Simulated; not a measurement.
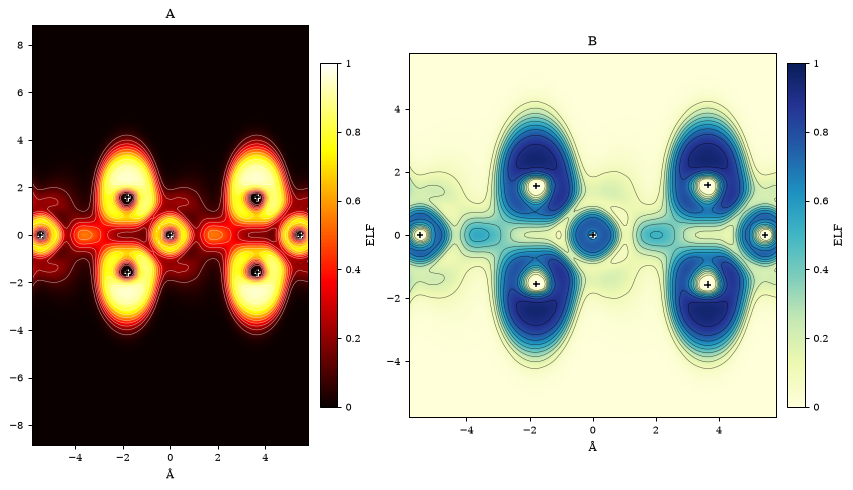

The electron localisation function of 2 systems, each on a plane through atoms (crosses mark nuclei in the plane).

All numbers below come from an electronic-structure code, DFT PBE+D3(BJ), scalar-relativistic, plane waves, PAW.

System 1: WS2, the (100) plane of the calculation cell. Space group P-6m2; a cell that goes back to a database of computed crystals (as listed there, or changed since), not necessarily the ambient phase.

```yaml
crystal:
  lattice:
    - [0.00000, -10.94558, 0.00000]
    - [9.47915, 5.47279, 0.00000]
    - [0.00000, 0.00000, 16.93947]
  atoms:
    - { symbol: W, position: [0.66667, 0.16667, 0.00000] }
    - { symbol: W, position: [0.33333, 0.00000, 0.00000] }
    - { symbol: W, position: [0.50000, 0.33333, 0.00000] }
    - { symbol: W, position: [0.16667, 0.16667, 0.00000] }
    - { symbol: W, position: [0.83333, 0.00000, 0.00000] }
    - { symbol: W, position: [0.66667, 0.66667, 0.00000] }
    - { symbol: W, position: [0.33333, 0.50000, 0.00000] }
    - { symbol: W, position: [0.00000, 0.33333, 0.00000] }
    - { symbol: W, position: [0.50000, 0.83333, 0.00000] }
    - { symbol: W, position: [0.16667, 0.66667, 0.00000] }
    - { symbol: W, position: [0.83333, 0.50000, 0.00000] }
    - { symbol: W, position: [0.00000, 0.83333, 0.00000] }
    - { symbol: S, position: [0.83333, 0.33333, 0.90696] }
    - { symbol: S, position: [0.50000, 0.16667, 0.90696] }
    - { symbol: S, position: [0.66667, 0.50000, 0.90696] }
    - { symbol: S, position: [0.33333, 0.33333, 0.90696] }
    - { symbol: S, position: [0.00000, 0.16667, 0.90696] }
    - { symbol: S, position: [0.83333, 0.83333, 0.90696] }
    - { symbol: S, position: [0.50000, 0.66667, 0.90696] }
    - { symbol: S, position: [0.16667, 0.50000, 0.90696] }
    - { symbol: S, position: [0.66667, 0.00000, 0.90696] }
    - { symbol: S, position: [0.33333, 0.83333, 0.90696] }
    - { symbol: S, position: [0.00000, 0.66667, 0.90696] }
    - { symbol: S, position: [0.16667, 0.00000, 0.90696] }
    - { symbol: S, position: [0.83333, 0.33333, 0.09304] }
    - { symbol: S, position: [0.50000, 0.16667, 0.09304] }
    - { symbol: S, position: [0.66667, 0.50000, 0.09304] }
    - { symbol: S, position: [0.33333, 0.33333, 0.09304] }
    - { symbol: S, position: [0.00000, 0.16667, 0.09304] }
    - { symbol: S, position: [0.83333, 0.83333, 0.09304] }
    - { symbol: S, position: [0.50000, 0.66667, 0.09304] }
    - { symbol: S, position: [0.16667, 0.50000, 0.09304] }
    - { symbol: S, position: [0.66667, 0.00000, 0.09304] }
    - { symbol: S, position: [0.33333, 0.83333, 0.09304] }
    - { symbol: S, position: [0.00000, 0.66667, 0.09304] }
    - { symbol: S, position: [0.16667, 0.00000, 0.09304] }
```

System 2: VW11S24 (cell charge −1, with a compensating background) (cell with a defect), the (100) plane of the calculation cell, a cut from vacuum to vacuum. The program warned that a starting moment wasn't kept; spin-polarised, but the moments vanished.

```
V W S
1.0
     0.00000  -10.94558    0.00000
     9.47915    5.47279    0.00000
     0.00000    0.00000   16.93947
V W S
1 11 24
Cartesian
  1.5829 -6.3834 16.9334
  0.0065 -3.6506 16.9337
  3.1596 -3.6506 16.9339
  1.5832 -0.9096 16.9335
  0.0049 -9.1153 16.9334
  6.3216 -3.6476 16.9337
  4.7430 -0.9108 16.9337
  3.1615 -9.1154 16.9334
  7.9073 -0.9117 16.9332
  6.3237 1.8253 16.9337
  4.7382 -6.3845 16.9337
  7.9024 4.5621 16.9337
  3.1253 -7.2737 15.3890
  1.5831 -4.6028 15.3892
  4.7387 -4.5615 15.3597
  3.1609 -1.8258 15.3582
  1.5834 -10.0276 15.3594
  7.9039 -4.5559 15.3582
  6.3263 -1.8233 15.3580
  4.7415 0.9168 15.3582
  0.0410 -7.2737 15.3883
  7.9065 0.9116 15.3594
  6.3191 -7.2959 15.3583
  0.0053 -1.8258 15.3582
  3.1249 -7.2738 1.5384
  1.5830 -4.6031 1.5388
  4.7388 -4.5616 1.5684
  3.1609 -1.8256 1.5698
  1.5832 -10.0274 1.5681
  7.9043 -4.5556 1.5694
  6.3268 -1.8231 1.5696
  4.7413 0.9168 1.5696
  0.0410 -7.2737 1.5383
  7.9067 0.9111 1.5681
  6.3191 -7.2959 1.5699
  0.0053 -1.8257 1.5696
```

### Which map belongs to which system?

Panel A is system 1, WS2: the plane holds W and S. W–S (2.41 Å): the ELF peaks at about 0.85 in the valence shell of S, 0.8 Å from its nucleus, and is about 0.50 at the midpoint. Panel B is system 2, VW11S24: the plane holds V, W and S. V–S (2.36 Å): the ELF peaks at about 0.85 in the valence shell of S, 0.8 Å from its nucleus, and is about 0.55 at the midpoint.

Wall-clock times with 36 atoms in the input: PBE+D3(BJ) single point, 15 s; PBE+D3(BJ) relaxation, 3.8 min. They ran on 4 threads of AMD EPYC 9R45 (Zen 5). Launch command: `dft run input.yaml --threads 4 --pin off --max-ram 10240MiB --backend cpu --events-out ev --progress --plain --runs-dir out`. The times give a sense of scale, and aren't a controlled comparison. The hosts were shared, and the program was a development build.
